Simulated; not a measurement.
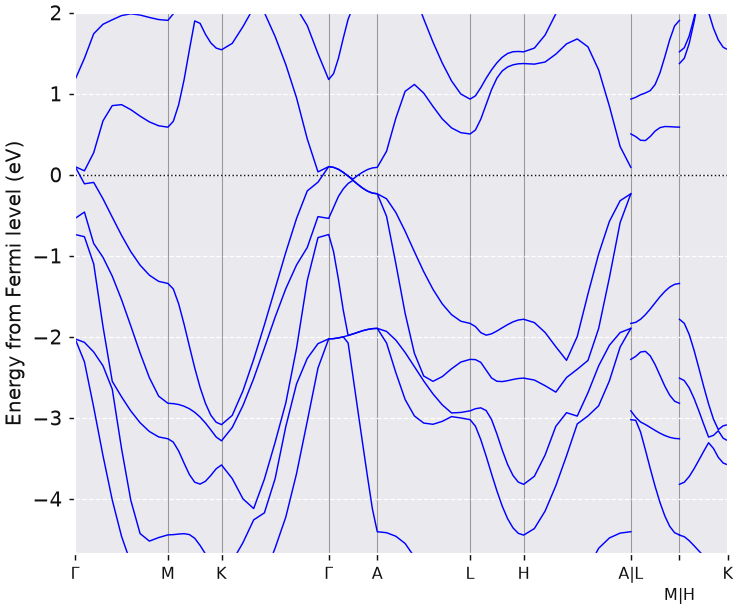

Band structure. Energies are counted from the Fermi level.

### Which of these calculations gave it?
A. fluorite-type CdF$_{2}$, space group Fm-3m, 3 atoms in the primitive cell (cubic a = 5.388 Å); r2SCAN
B. antifluorite-type Ir$_{2}$P, space group Fm-3m, 3 atoms in the primitive cell (cubic a = 5.535 Å); LDA+SOC
C. rocksalt TaC, space group Fm-3m, 2 atoms in the primitive cell (cubic a = 4.446 Å); LDA
D. Ga$_{2}$SbP (ordered alloy on wurtzite lattice), space group P3m1 (No. 156), 4 atoms in the cell, relaxed with r2SCAN (a = 4.086 Å, c = 6.757 Å (hexagonal axes)); PBE

D. A metal: bands cross the Fermi level along this path. At M the nearest levels lie 1.34 eV below and 0.59 eV above the Fermi level. A hexagonal (primitive) lattice: the path Γ–M–K–Γ–A–L–H–A|L–M|H–K runs through the special points of its Brillouin zone.

Computed with an electronic-structure code: PBE, built-in PAW set, no spin polarisation, no spin-orbit coupling, 12×12×4 k mesh, 420 eV cutoff, Fermi-Dirac smearing of 0.02 eV.

Spin-orbit coupling is left out, which matters for Sb. The bands overlap only a little at an even electron count, and semilocal functionals can close small gaps, so the real material need not be a metal. The cell was built by a generator and needn't be a form met in nature. Bands are joined in order of energy, so crossings between the computed points show as kinks or gaps.

Wall time of the runs: LDA band structure (2 atoms), 1.7 s; r2SCAN band structure (3 atoms), 2 s; PBE band structure (4 atoms), 30 s; LDA band structure with spin-orbit coupling (3 atoms), 33 s. They ran on 2 threads of AMD EPYC 9R45 (Zen 5) or Arm Neoverse V1 (where recorded). Each time covers all that its run computed. Some hosts were shared, and the program was a development build.
